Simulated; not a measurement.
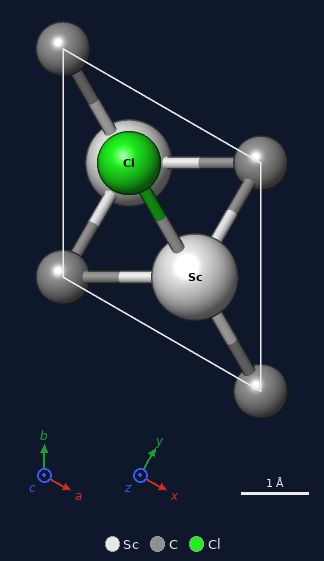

Solid Sc2CCl2 (P-3m1): the cell is strained equally along x and y, with the atoms kept at their fractional coordinates. x, y and z are the Cartesian axes of the input. The picture shows the reference cell. A ball-and-stick model of the cell of the calculation, repeated 1 × 1 × 1 with one cell outlined, seen along the c axis.

Level of theory: DFT PBE+D3(BJ), scalar-relativistic, plane waves, PAW. (plane-wave cutoff 420 eV; k-point mesh 9 × 9 × 4; occupations gaussian; smearing width 0.05 eV; no spin polarisation). Energies (free energies at the smearing named) are counted from the cell as listed in its source, which wasn't relaxed.

The input:
```yaml
crystal:
  lattice:
    - [3.4439292923, 0.0, 0.0]
    - [-1.7219646462, 2.982530256, 0.0]
    - [0.0, 0.0, 10.07121589]
  atoms:
    - { symbol: Sc, position: [0.6666666667, 0.3333333333, 0.62214203] }
    - { symbol: Sc, position: [0.3333333333, 0.6666666667, 0.37785797] }
    - { symbol: C, position: [0.0, 0.0, 0.5] }
    - { symbol: Cl, position: [0.6666666667, 0.3333333333, 0.21249556] }
    - { symbol: Cl, position: [0.3333333333, 0.6666666667, 0.78750444] }
basis:
  ecutwfc: 420
kpoints:
  mp_grid: { grid: [9, 9, 4] }
hamiltonian:
  xc: pbe
  dispersion: d3bj
scf:
  occupations: { method: gaussian, width: 0.05 }
output:
  forces: true
  stress: true
  eigenvalues: true
```

Run as
```bash
dft run input.yaml --threads 1 --pin off --max-ram 1228MiB --backend cpu --events-out ev --progress --plain --runs-dir out
```

> What energies does the calculation give (the strain: −0.0200, −0.0150, −0.0100, −0.0050, 0.0000, 0.0050, 0.0100, 0.0150, 0.0175, 0.0200)?

| strain | ΔE (meV/atom) |
| --- | --- |
| −0.0200 | 0.5 |
| −0.0150 | −1.7 |
| −0.0100 | −2.5 |
| −0.0050 | −1.9 |
| 0.0000 | 0.0 |
| 0.0050 | 3.2 |
| 0.0100 | 7.6 |
| 0.0150 | 13.1 |
| 0.0175 | 16.3 |
| 0.0200 | 19.8 |

The lowest computed point lies at the strain −0.01 (−2.5 meV/atom). The end points stand at 0.5 meV/atom (−0.02) and 19.8 meV/atom (0.02). The unrelaxed reference is under a pressure of −1.8 GPa, which tilts the curve. The distortion keeps the space group P-3m1. At the strain −0.02 the cell of the drawing goes a 3.444 → 3.375 Å, b 3.444 → 3.375 Å.

Cost: 10 of the runs behind this (PBE+D3(BJ) single point; inputs of 5 atoms) needed 4.4 to 5.4 s of wall time each (median 5 s), on one thread (processor not recorded). The program was a development build.
